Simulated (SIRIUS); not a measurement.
## CsH: 7 runs along one coordinate

System: CsH (2 atoms in the cell).
Method: Kohn-Sham DFT of a periodic cell, PBEsol, dojo-sr-pbesol-0.4.1-standard, no spin polarisation (SIRIUS 7.10.0).

The 7 runs differ only in the geometry, by an even scaling of the cell at fixed fractional positions. The structure derives from an entry of the Crystallography Open Database.

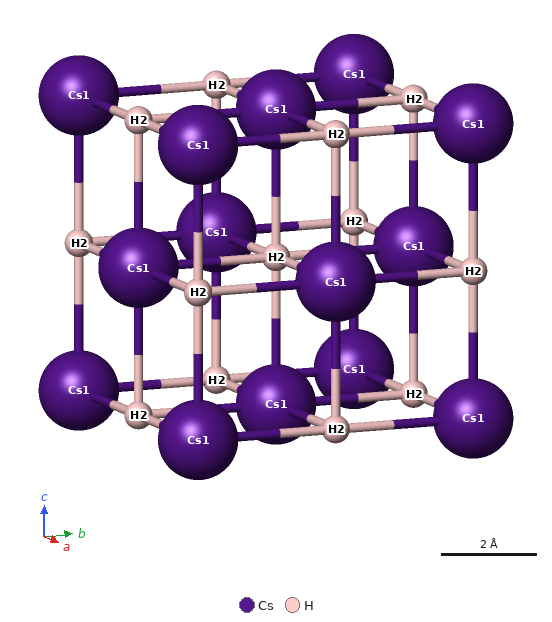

Figure 1. The structure of run 4 (ball-and-stick view of the cell 4 times as large as that of the calculation, set on its symmetry axes, seen slightly off an axis; atoms are numbered from 1 in the order of the input). An atom can appear more than once, as a periodic image.

**Input of run 4**
```
{
  "control": {
    "processing_unit": "cpu",
    "verbosity": 2,
    "num_bands_to_print": 11,
    "print_forces": true,
    "print_stress": true
  },
  "parameters": {
    "electronic_structure_method": "pseudopotential",
    "xc_functionals": ["XC_GGA_X_PBE_SOL", "XC_GGA_C_PBE_SOL"],
    "gk_cutoff": 8.5,
    "pw_cutoff": 17.0,
    "ngridk": [7, 7, 7],
    "shiftk": [0, 0, 0],
    "smearing": "fermi_dirac",
    "smearing_width": 0.0018374661,
    "num_bands": 11,
    "num_mag_dims": 0,
    "num_dft_iter": 100,
    "energy_tol": 1e-08,
    "density_tol": 1e-06
  },
  "iterative_solver": {
    "type": "davidson",
    "min_tolerance": 1e-09,
    "tolerance_scale": [0.1, 0.25]
  },
  "mixer": {
    "type": "anderson",
    "beta": 0.7,
    "max_history": 8
  },
  "settings": {
    "tol_ne": 1e-10,
    "pseudo_grid_cutoff": 6.5
  },
  "unit_cell": {
    "lattice_vectors": [
      [0.0, 6.024446885307, 6.024446885307],
      [6.024446885307, 0.0, 6.024446885307],
      [6.024446885307, 6.024446885307, 0.0]
    ],
    "atom_coordinate_units": "lattice",
    "atom_types": ["Cs", "H"],
    "atom_files": {
      "Cs": "Cs.json",
      "H": "H.json"
    },
    "atoms": {
      "Cs": [
        [0.0, 0.0, 0.0]
      ],
      "H": [
        [0.5, 0.5, 0.5]
      ]
    }
  }
}
```

Command:
```bash
upf_to_json Cs.upf
upf_to_json H.upf
OMP_NUM_THREADS=1 sirius.scf --input=sirius.json --output=out.json --task=0
```

Run 2 differs from it as follows:
```diff
-      [0.0, 6.024446885307, 6.024446885307],
-      [6.024446885307, 0.0, 6.024446885307],
-      [6.024446885307, 6.024446885307, 0.0]
+      [0.0, 5.943025459909, 5.943025459909],
+      [5.943025459909, 0.0, 5.943025459909],
+      [5.943025459909, 5.943025459909, 0.0]
```

**Results, with one run withheld**

```csv
run,volume per atom (Å³),"free energy per atom, from the lowest run given (meV)",pressure (GPa),gap on the mesh (eV)
1,30.457,0.00,0.02,2.34
2,31.105,?,?,?
3,31.753,1.45,−0.38,2.39
4,32.401,3.30,−0.54,2.41
5,33.049,5.79,−0.70,2.43
6,33.697,8.86,−0.83,2.45
7,34.345,12.47,−0.96,2.46
```

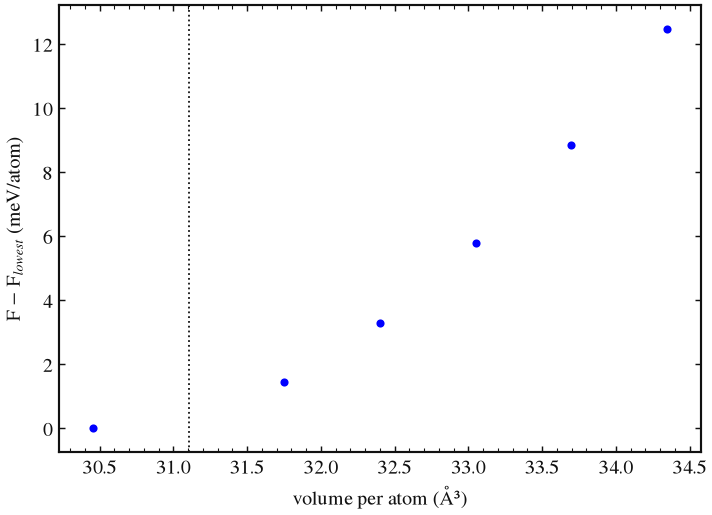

Figure 2. Free energy per atom of the runs given; the dotted line marks run 2.

What should run 2 give?

A cubic polynomial in V^(−2/3) (the Birch–Murnaghan form), fitted to the 6 runs given, misses them by under 0.01 meV per atom. With x = V^(−2/3) − 0.09804 Å⁻², it reads F = 3.9075 − 1808.2 x + 2.0935e+05 x² − 1.1026e+05 x³ (meV per atom). At run 2 it gives 0.33 meV per atom, and the run itself gives 0.33. The slope of the fit gives a pressure −dF/dV of −0.18 GPa there, and the run prints −0.19 GPa. The fit has its minimum at 30.529 Å³ per atom, where V d²F/dV² gives 10.2 GPa: the bulk modulus at this level, since symmetry fixes the shape and the positions. The gap on the mesh goes, without turning, from 2.34 eV in run 1 to 2.46 eV in run 7; run 2 has 2.37 eV. These are gaps of this functional on this mesh, which can miss the band edges; they aren't the measured gap.

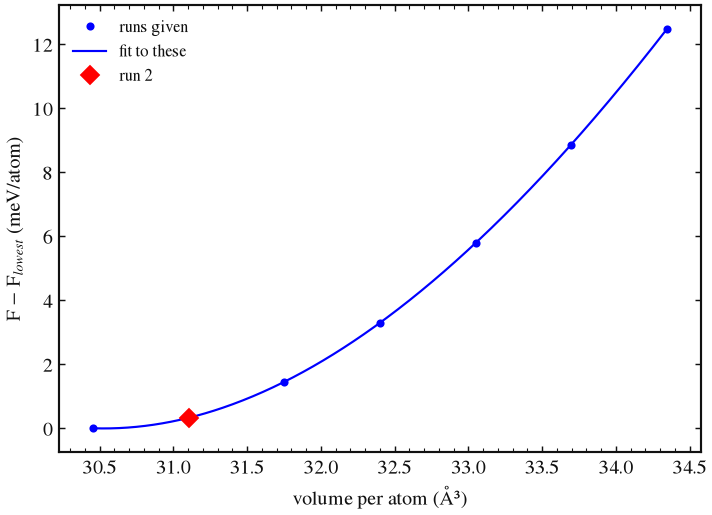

Figure 3. The fit and the withheld run.

**Some lines of the output (run 2)**
```
[...]
[find] Total energy                   :     -23.95907048 (Ha),     -47.91814097 (Ry)
[find] Free energy (E-TS)             :     -23.95907048 (Ha),     -47.91814097 (Ry)
[find] band gap (eV)                  :       2.36598747
[find] Efermi                         :       0.17313426
[find] Total energy                   :     -23.95907051 (Ha),     -47.91814102 (Ry)
[find] Free energy (E-TS)             :     -23.95907051 (Ha),     -47.91814102 (Ry)
[find] band gap (eV)                  :       2.36575798
[find] Efermi                         :       0.17313243
[find] Total energy                   :     -23.95907052 (Ha),     -47.91814103 (Ry)
[find] Free energy (E-TS)             :     -23.95907052 (Ha),     -47.91814103 (Ry)
[find] band gap (eV)                  :       2.36567678
[find] Efermi                         :       0.17313202
[find] band gap (eV)                  :       2.36578262
[find] Efermi                         :       0.17313249
```

Timing: 7 timed runs behind this (PBEsol single point; inputs of 2 atoms) needed 26 to 46 s of wall time each (median 34 s), on one thread of Arm Neoverse V2. The hosts were shared, so the times are rough.
